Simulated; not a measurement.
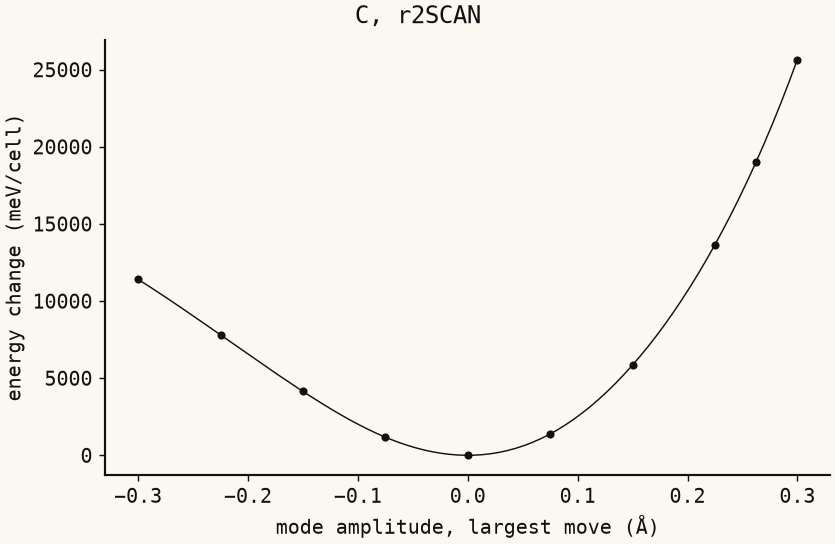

How it was computed, with an electronic-structure code: a normal mode of the cell frozen into a crystal at growing amplitude, by plane-wave density functional theory with PAW datasets, free energies less that of the undisturbed cell; scalar-relativistic. Level: r2SCAN, no spin polarisation.

| setting | value |
| --- | --- |
| wave cutoff | 500 eV |
| k mesh | 12×12×4 |
| occupations | Gaussian |
| smearing width | 0.05 eV |
| k shift | (0, 0, 0) (mesh steps) |
| start | relaxed |

Structure:
```yaml
crystal:
  lattice:
    - [2.50984, 0.00000, 0.00000]
    - [-1.25492, 2.17358, 0.00000]
    - [0.00000, 0.00000, 8.28032]
  atoms:
    - { symbol: C, position: [0.00000, 0.00000, 0.09293] }
    - { symbol: C, position: [0.00000, 0.00000, 0.59293] }
    - { symbol: C, position: [0.00000, 0.00000, 0.40707] }
    - { symbol: C, position: [0.00000, 0.00000, 0.90707] }
    - { symbol: C, position: [0.33333, 0.66667, 0.15550] }
    - { symbol: C, position: [0.66667, 0.33333, 0.65550] }
    - { symbol: C, position: [0.33333, 0.66667, 0.34450] }
    - { symbol: C, position: [0.66667, 0.33333, 0.84450] }
```

Displacement pattern for amplitude 1 (x, y, z for each atom, in the order of the cell):
| atom | x | y | z |
| --- | --- | --- | --- |
| C1 | −0.71 | −0.71 | 0.00 |
| C2 | 0.71 | 0.71 | 0.00 |
| C3 | −0.71 | −0.71 | 0.00 |
| C4 | 0.71 | 0.71 | 0.00 |
| C5 | 0.56 | 0.56 | 0.00 |
| C6 | −0.56 | −0.56 | 0.00 |
| C7 | 0.56 | 0.56 | 0.00 |
| C8 | −0.56 | −0.56 | 0.00 |

Figure. Energy change against mode amplitude for C, space group P6_3/mmc (No. 194).

The energy rises on both sides of the starting structure, which is therefore a minimum along this path. The energy change is 11405.8 meV/cell at mode amplitude −0.3000 Å and 25658.1 meV/cell at 0.3000 Å; the lowest computed point is at mode amplitude 0.0000 Å (0.0 meV/cell), in a single well. The harmonic force constant k (E = k x²/2 near the start) is 465 eV/Å². The phonon wavenumber is 1260 cm⁻¹.

Note: gap closes along the scan on a mesh chosen for the insulator.

Timing: 10 of the runs behind this (r2SCAN single point; inputs of 8 atoms) took 3 to 3.6 s of wall time each (median 3.5 s), on 2 threads of AMD EPYC 9R45 (Zen 5) or Arm Neoverse V2. Launch command: `dft run input.yaml --threads 2 --pin off --max-ram 5120MiB --backend cpu --events-out ev --progress --plain --runs-dir out`. The hosts were shared, so the times are rough. The program was a development build.
